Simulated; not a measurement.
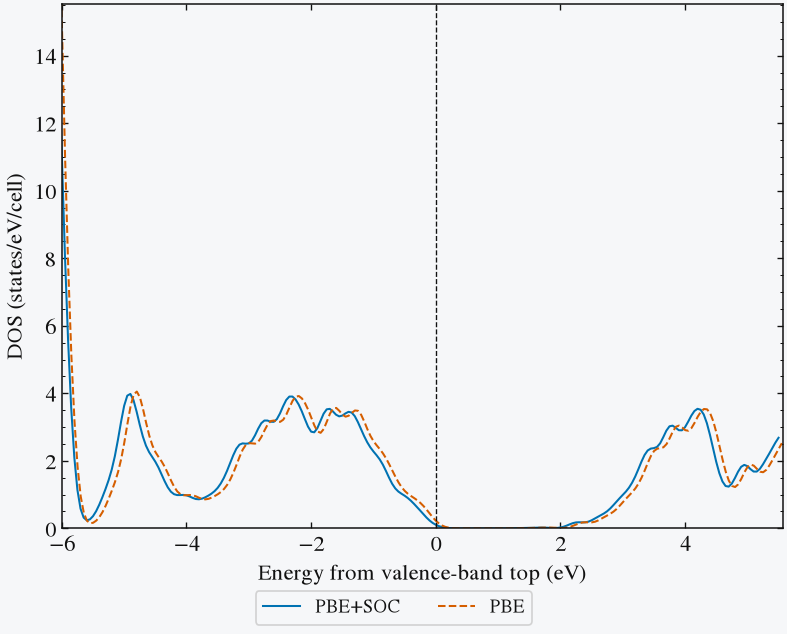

Total densities of states of Zn2SeS, space group R3m (No. 160), 4 atoms in the cell, by two methods on the same cell. The curves are built from the levels of the k mesh with Gaussians 0.3 eV wide, which also blur the band edges. Each is counted from its own valence-band top.

**What changes from one method to the other?**

PBE+SOC gives a gap of 1.38 eV and PBE gives a gap of 1.48 eV.

Settings. PBE+SOC: DFT, PBE with spin-orbit coupling, plane waves, PAW, 8×8×8 k mesh, 420 eV cutoff. PBE: DFT, PBE, plane waves, PAW, no spin polarisation, 8×8×8 k mesh, 420 eV cutoff, Fermi-Dirac smearing of 0.02 eV.

Run times: of two timed runs behind this (inputs of 4 atoms), the shorter took 23 s of wall time and the longer 2.1 min, on 2 threads of Arm Neoverse N1. The hosts were shared with other jobs. The program was a development build.
